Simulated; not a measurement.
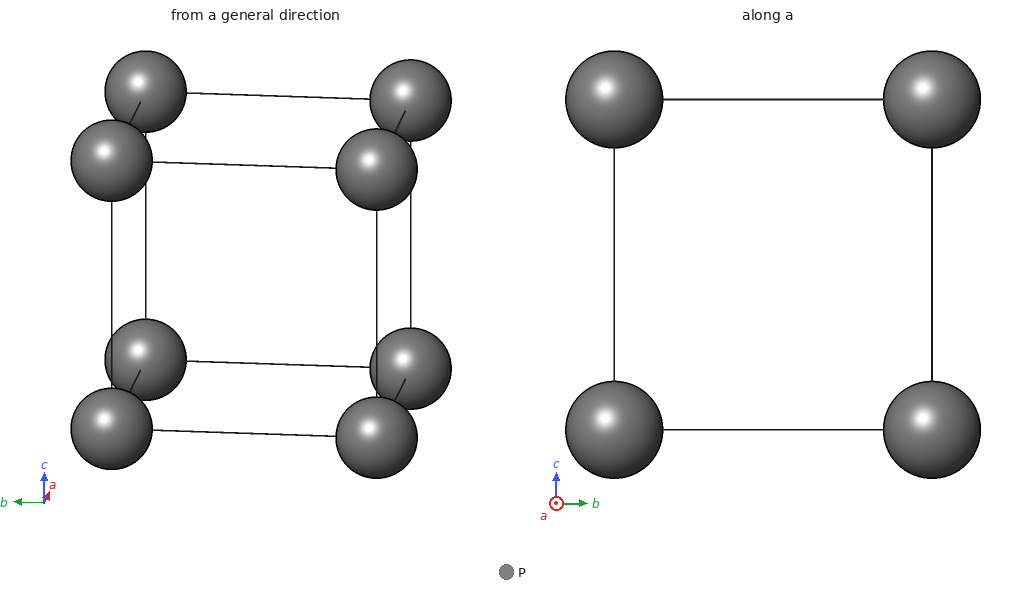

Structure drawing (spheres-only), viewed from a general direction and along the a axis. Thin lines show the conventional unit cell, with boundary atoms drawn in all their periodic places.

Cell parameters: a = 4.34 Å, b = 4.34 Å, c = 4.51 Å, α = 90.00°, β = 90.00°, γ = 90.00°.

> Count the atoms in the cell.

1 (phosphorus), counting shared atoms by their share.

> Give the space group.

P4/mmm (No. 123), with P on 1a.

Its origin is a structure as deposited in the Crystallography Open Database. The cell was then strained or its atoms displaced on purpose. It went into a calculation with the program.

The r2SCAN single point behind this needed 19 s of wall time on one thread of Intel Xeon Platinum 8259CL (Skylake/Cascade Lake), with a peak memory of 0.66 GiB. The host was shared with other jobs. The program was a development build.
